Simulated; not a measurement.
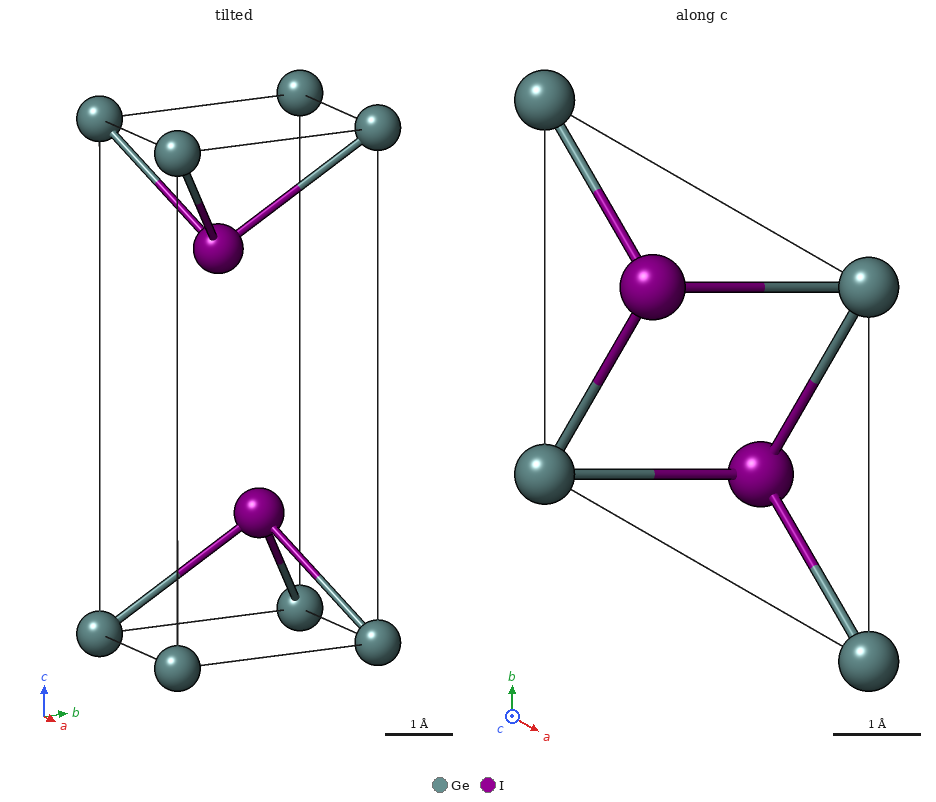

Ball-and-stick model, viewed slightly off an axis and along the c axis. Lines trace the edges of the conventional unit cell.

GeI₂, cadmium iodide (CdI₂, 1T) type, space group P-3m1 (No. 164), a = 4.303 Å, b = 4.303 Å, c = 7.781 Å, α = 90.00°, β = 90.00°, γ = 120.00°. It goes back to a structure as deposited in the Crystallography Open Database. Earlier steps of the study may have refined or changed the cell and positions. It was run through an electronic-structure code as a DFT input.

This one geometry was computed with an electronic-structure code (DFT, plane waves, PAW) at four levels of theory: PBE with spin-orbit coupling, r2SCAN, LDA and PBE.

Which level gives the highest pressure at this volume, and what does that say about its equilibrium volume?

Answer. Highest: PBE with spin-orbit coupling (0.1 GPa) and PBE (0.0 GPa), which points to the largest equilibrium volume. Lowest, with the smallest volume: LDA (-2.4 GPa). Levels within 0.5 GPa of each other can't be told apart.

How does the band gap change with the level of theory?

Answer. LDA: a gap of 1.90 eV, indirect; PBE with spin-orbit coupling: a gap of 1.91 eV, indirect; PBE: a gap of 2.01 eV, indirect; r2SCAN: a gap of 2.31 eV, indirect.

Collect the results in a table.

Answer.
| level | cutoff (eV) | k-mesh of the run's cell | gap (eV) | pressure (GPa) |
| --- | --- | --- | --- | --- |
| PBE with spin-orbit coupling | 420 | 9×9×4 | 1.91 | 0.1 |
| r2SCAN | 500 | 9×9×4 | 2.31 | -0.6 |
| LDA | 420 | 9×9×4 | 1.90 | -2.4 |
| PBE | 420 | 9×9×4 | 2.01 | 0.0 |

Gaps are taken on the k-mesh, the band path or extra points of each run.

Wall time of the runs with 3 atoms in the input: PBE single point, 53 s; LDA single point, 54 s; r2SCAN single point, 91 s; PBE single point with spin-orbit coupling, 3.2 min. They ran on one thread of Arm Neoverse V1 or Arm Neoverse V2. Launch command: `dft run input.yaml --threads 1 --pin off --max-ram 2560MiB --backend cpu --events-out ev --progress --plain --runs-dir out`. This isn't a like-for-like benchmark. The hosts were shared with other jobs. The program was a development build.
